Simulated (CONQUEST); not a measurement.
## Run report: LiCl, single-point calculation

LiCl (4 atoms in the cell), computed with Kohn-Sham DFT of a periodic cell, PBEsol, PseudoDojo NC PBEsol, no spin polarisation (CONQUEST 1.3).

The structure derives from an entry of the Crystallography Open Database.

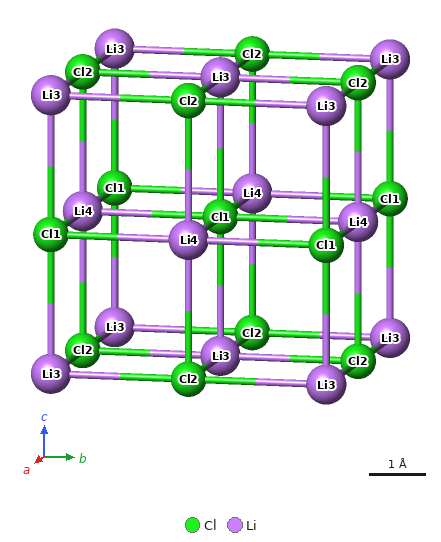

Figure 1. The structure (ball-and-stick view of the cell 2 times as large as that of the calculation, set on its symmetry axes, seen slightly off an axis; atoms are numbered from 1 in the order of the input). An atom can appear more than once, as a periodic image. Near neighbours in the periodic cell (some may lie outside the picture): Cl has 6 Li at 2.56 Å; Li has 6 Cl at 2.56 Å.

## Results in brief

| quantity | value |
| --- | --- |
| outcome | converged |
| space group (tolerance 0.01 Å) | Fm-3m (225) |
| electrons treated | 20 |
| free energy | −1286.5806 eV |
| Fermi energy | −5.597 eV |
| gap on the k-point mesh | 6.29 eV |
| pressure | −0.85 GPa |
| largest force (length of the vector) | under 0.001 eV/Å |
| hardware | 1 thread of Intel Xeon @ 2.50GHz (Skylake/Cascade Lake), 32 GiB of memory available, shared host |
| wall time | 1.7 min |
| peak memory | 0.47 GiB |

## Input file
```
IO.Title LiCl
IO.Coordinates coords.dat
IO.FractionalAtomicCoords T
IO.Iprint 2
IO.Iprint_init 1
General.NumberOfSpecies 2
General.PseudopotentialType hamann
AtomMove.TypeOfRun static
AtomMove.FullStress T
Grid.GridCutoff 120
DM.SolutionMethod diagon
Diag.MPMesh T
Diag.GammaCentred T
Diag.MPMeshX 7
Diag.MPMeshY 7
Diag.MPMeshZ 5
Diag.kT 0.00183747
minE.SCTolerance 1e-6
SC.MaxIters 100
IO.AtomChargeOutput T
IO.DumpChargeDensity T
IO.DumpESPot T
%block ChemicalSpeciesLabel
1 35.450 Cl
2 6.940 Li
%endblock
```

Launched with:
```bash
OMP_NUM_THREADS=1 Conquest
```

## Output
```
Simulation cell dimensions:     6.8543 a0 x     6.8543 a0 x     9.6934 a0

      Atomic coordinates (a0)
         Atom         X         Y         Z  Species
            1    0.0000    0.0000    4.8467        1
            2    3.4271    3.4271    0.0000        1
            3    0.0000    0.0000    0.0000        2
            4    3.4271    3.4271    4.8467        2

         Monkhorst-Pack mesh:   7 x   7 x   5 gamma-centred
        This calculation includes non-local pseudopotentials,
         with a maximum core radius of     10.20098956

    Job title: LiCl
    Job to be run: static calculation

    Ground state search:
      Support functions represented with PAO basis
      1:1 PAO to SF mapping
      Non-spin-polarised electrons
      Solving for the K matrix using diagonalisation
      Using Fermi-Dirac smearing

    Integration grid size:     36 x   36 x   48

    Integration grid spacing:  0.190 a0 x 0.190 a0 x 0.202 a0

    Number of species:  2
    --------------------------------------------------------
    |   #  mass (au)  Charge (e)  SF Rad (a0)  NSF  Label  |
    --------------------------------------------------------
    |   1     35.450       7.000        5.856   13  Cl     |
    |   2      6.940       3.000       10.501    6  Li     |
    --------------------------------------------------------
          SCF tolerance:                 0.00000100
          SCF iterations:               100

    LibXC version:  6. 2. 2
    Using the GGA functional Perdew, Burke & Ernzerhof SOL
    Using the GGA functional Perdew, Burke & Ernzerhof SOL

           radial cut-off to be used is taken to be max PAO cut-off radius for this species:    5.590663

           greatest ang. mom. for making density from PAOs:  2

           radial cut-off to be used is taken to be max PAO cut-off radius for this species:   10.200990

           greatest ang. mom. for making density from PAOs:  1
    Minimum blocs/proc is      972. Maximum blocs/proc is      972
    set_atom_dens: In set_atomic_density, electrons :      20.000000000000
 matrix_size & matrix_size_padH =           38          38

    Screened ion int: energy:     -31.769816203353 Ha

    new_SC_potl: Starting.  Tolerance:  0.10000E-05

    PulayMixSC: Starting Pulay mixing, A_up =  0.500 A_dn =  0.500
    PulayMixSC: Spin non-polarised calculation.
          Harris-Foulkes Energy            :       -47.282189075700899 Ha
          (TS=0 as O(N) or entropic contribution is negligible)
          DFT Total Energy                 :       -47.279699577175947 Ha
          Total number of electrons        :        20.000000000000409
    PulayMixSC: Pulay iteration     1 residual:              0.16913E-02
          Harris-Foulkes Energy            :       -47.280880574525625 Ha
          (TS=0 as O(N) or entropic contribution is negligible)
          DFT Total Energy                 :       -47.280947449729261 Ha
          Total number of electrons        :        20.000000061794992
    PulayMixSC: Pulay iteration     2 residual:              0.75868E-03
          Harris-Foulkes Energy            :       -47.280943349435901 Ha
          (TS=0 as O(N) or entropic contribution is negligible)
          DFT Total Energy                 :       -47.280962352039381 Ha
          Total number of electrons        :        20.000000009069765
    PulayMixSC: Pulay iteration     3 residual:              0.25903E-03
          Harris-Foulkes Energy            :       -47.280964322447737 Ha
          (TS=0 as O(N) or entropic contribution is negligible)
          DFT Total Energy                 :       -47.280964553645084 Ha
          Total number of electrons        :        20.000000360195774
    PulayMixSC: Pulay iteration     4 residual:              0.21653E-04
          Harris-Foulkes Energy            :       -47.280964578747287 Ha
          (TS=0 as O(N) or entropic contribution is negligible)
          DFT Total Energy                 :       -47.280964571889271 Ha
          Total number of electrons        :        20.000000779320114
    PulayMixSC: Pulay iteration     5 residual:              0.18557E-05
          Harris-Foulkes Energy            :       -47.280964576017510 Ha
          (TS=0 as O(N) or entropic contribution is negligible)
          DFT Total Energy                 :       -47.280964574488948 Ha
          Total number of electrons        :        20.000000783775189
    PulayMixSC: Pulay iteration     6 residual:              0.84335E-06
    PulayMixSC: Reached SCF tolerance of  0.84335E-06 after      6 iterations
      | Number of electrons      =        20.000001
      |* band energy as 2Tr[K.H] =       -15.408237137819089 Ha
      |  screened ion-ion energy =       -31.769816203352981 Ha
      |  Ha correction           =        -0.064829359491157 Ha
      |  XC correction           =        -0.038085987688178 Ha
      |* Harris-Foulkes energy   =       -47.280964576017510 Ha
      |* DFT total energy        =       -47.280964574488948 Ha
      |  estimated accuracy      =        -0.000000001528562 Ha

    force: Forces on atoms (Ha/a0)
    force:  Atom   X              Y              Z
    force:     1  -0.0000000000  -0.0000000000   0.0000000000
    force:     2   0.0000000000   0.0000000000   0.0000000000
    force:     3  -0.0000000000  -0.0000000000  -0.0000000000
    force:     4  -0.0000000000  -0.0000000000   0.0000000000

    force: Maximum force :        0.00000000(Ha/a0) on atom         2 in z direction
    force: Force Residual:        0.00000000 Ha/a0
    force: Total stress:          0.81780355     0.00000000     0.00000000 GPa
                             0.00000000     0.81780355     0.00000000
                             0.00000000     0.00000000     0.92430854
    force: Average pressure:     -0.85330521 GPa

    force: Finished force
    get_E_and_F: Change in energy during last step of electronic optimisation:  0.27298E-08

    BIBLIOGRAPHY: Please consider citing the following references in the conquest.bib file

    CONQUEST:         Bowler2002pt, Miyazaki2004, Nakata2020
    Basis:            Bowler2019
    DM:               Bowler:2006xr
    Pseudopotentials: Hamann2013, Bowler2019
    XC references from LibXC:
```

## File coords.dat
```
    6.8542870767     0.0000000000     0.0000000000
    0.0000000000     6.8542870767     0.0000000000
    0.0000000000     0.0000000000     9.6934257453
4
  0.0000000000   0.0000000000   0.5000000000 1 T T T
  0.5000000000   0.5000000000   0.0000000000 1 T T T
  0.0000000000   0.0000000000   0.0000000000 2 T T T
  0.5000000000   0.5000000000   0.5000000000 2 T T T
```

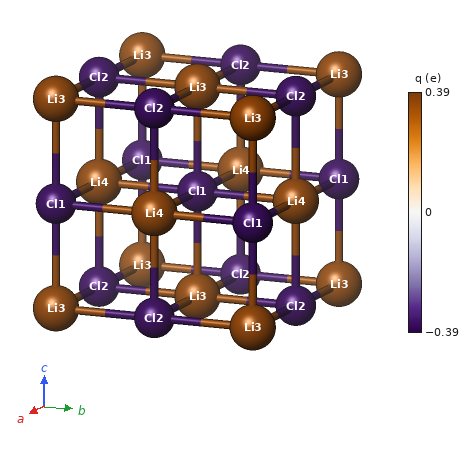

Figure 2. Mulliken charges, as the colour of each atom (ball-and-stick view of the cell 2 times as large as that of the calculation, set on its symmetry axes, seen slightly off an axis; atoms are numbered from 1 in the order of the input; Mulliken charges depend strongly on the basis). By element: Cl −0.37 and Li +0.37 e.
